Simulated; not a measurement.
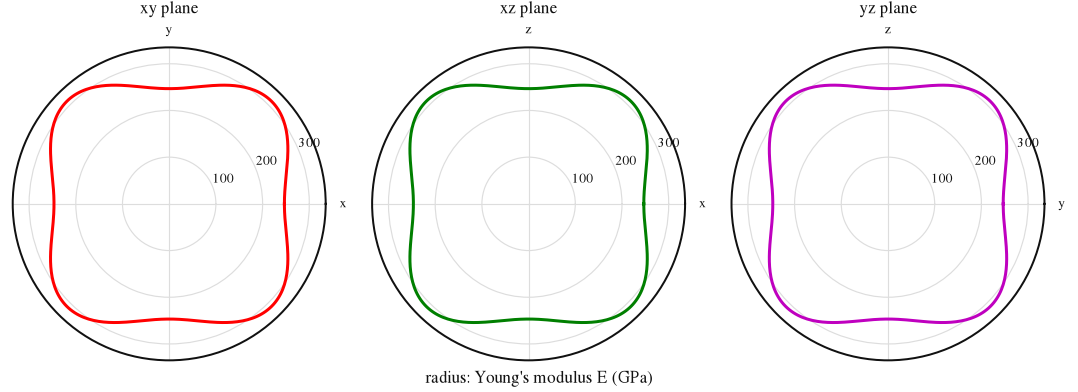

The figure shows the Young's modulus as a function of direction in the xy, xz and yz planes for MgO, space group Fm-3m (No. 225).

Starting cell:
```
CELL_PARAMETERS angstrom
0.00000 2.09700 2.09700
2.09700 0.00000 2.09700
2.09700 2.09700 0.00000
ATOMIC_POSITIONS crystal
Mg 0.00000 0.00000 0.00000
O 0.50000 0.50000 0.50000
```

Calculation: plane-wave DFT, no spin polarisation; elastic constants in Voigt order on the axes of the given cell. Level: LDA.

| setting | value |
| --- | --- |
| k mesh | 8×8×8 |
| occupations | fixed |
| potentials | built-in PAW |
| wave cutoff | 420 eV |
| density cutoff | 1680 eV |
| program settings | xc grid level 1 |

Between which limits does E lie over all directions?

Answer. Over all directions E runs from 247 to 339 GPa, a ratio of 1.38.

What is E along the Cartesian axes and along their diagonal?

Answer. E is 247 GPa along x, y and z alike, and 339 GPa along the body diagonal x + y + z.

Limits of the calculation: cell stressed by over 3 GPa.

Timing: the LDA elastic-constant run behind this (2 atoms in its input) took 2.9 s of wall time on 2 threads of Arm Neoverse V1, with a peak memory of 0.27 GiB. The command was `dft run input.yaml --threads 2 --pin off --max-ram 5632MiB --backend cpu --events-out ev --progress --plain --runs-dir out`. The host was shared, and the program was a development build.
